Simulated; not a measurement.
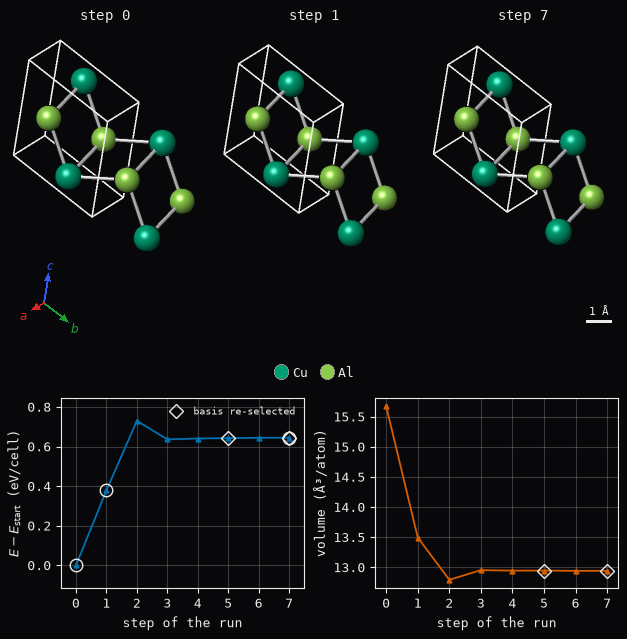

Frames of a relaxation of solid Al2Cu (set up in I4/mmm), marked on the history of the run. A ball-and-stick model of the cell of the calculation, repeated 1 × 2 × 1 with one cell outlined, seen slightly off an axis.

The run lets cell and atoms move.

Level of theory: Kohn-Sham DFT of a periodic cell, PBEsol, built-in PAW.

Input
```yaml
crystal:
  lattice:
    - [-2.0303375, 2.0303375, 2.851094]
    - [2.0303375, -2.0303375, 2.851094]
    - [2.0303375, 2.0303375, -2.851094]
  atoms:
    - { symbol: Cu, position: [0.5, 0.5, 0.0] }
    - { symbol: Al, position: [0.25, 0.75, 0.5] }
    - { symbol: Al, position: [0.75, 0.25, 0.5] }
hamiltonian:
  xc: pbesol
  pseudopotentials: { kind: paw }
kpoints:
  mp_grid: { grid: [9, 9, 9] }
scf:
  occupations: { method: fermi_dirac, width: 0.05 }
output:
  forces: true
  stress: true
  eigenvalues: true
relax:
  f_tol: 0.01
  max_steps: 40
  cell: { stress_tol: 0.05, p_target: 30.0 }
```

Command:
```bash
dft run input.yaml --threads 2 --pin off --max-ram 5632MiB --backend cpu --events-out ev --progress --plain --runs-dir out
```

> Describe the path.

Over 5 accepted moves (7 points after the start) the energy rises by 0.644 eV per cell of the calculation. With the target pressure of 30 GPa, the enthalpy E + pV changes by −0.888 eV per cell of the calculation. All forces vanish by symmetry, so only the cell relaxes. The pressure goes from −0.09 to 30.01 GPa. The SCF was repeated twice at an unchanged geometry on a basis and grid sized afresh for the cell, which shifted the energy by 1.7 meV per cell of the calculation at most. The atoms keep their places relative to the cell (all moves are under 0.005 Å). Cell: a = b = c 4.046 → 3.798 Å (−6.1 %), γ 90.4° → 90.3°. Volume −17.4 %. Some distances before and after: Al–Cu 2.481 → 2.328 Å. The space group stays I4/mmm (No. 139). Energy changes below include the shifts from bases selected anew. From step 0 to 1: volume −13.9 %, energy +0.379 eV per cell of the calculation. From step 1 to 7: volume −4.1 %, energy +0.266 eV per cell of the calculation.

```
step  E − E(0), meV/atom  pressure, GPa  volume, Å³/atom                      note
   0                0.00          -0.09           15.671                          
   1              126.22          21.48           13.494                          
   2              243.26          32.67           12.794                          
   3              212.05          29.86           12.954                          
   4              213.56          30.00           12.946                          
   5              214.14          29.95           12.946  same geometry, new basis
   6              214.82          30.01           12.943                          
   7              214.82          30.01           12.943  same geometry, new basis
```

Cost: the PBEsol cell relaxation behind this (3 atoms in its input) took 24 s (wall time) on 2 threads of Arm Neoverse N1, with a peak memory of 0.37 GiB. The host was shared, so the time is rough. The program was a development build.
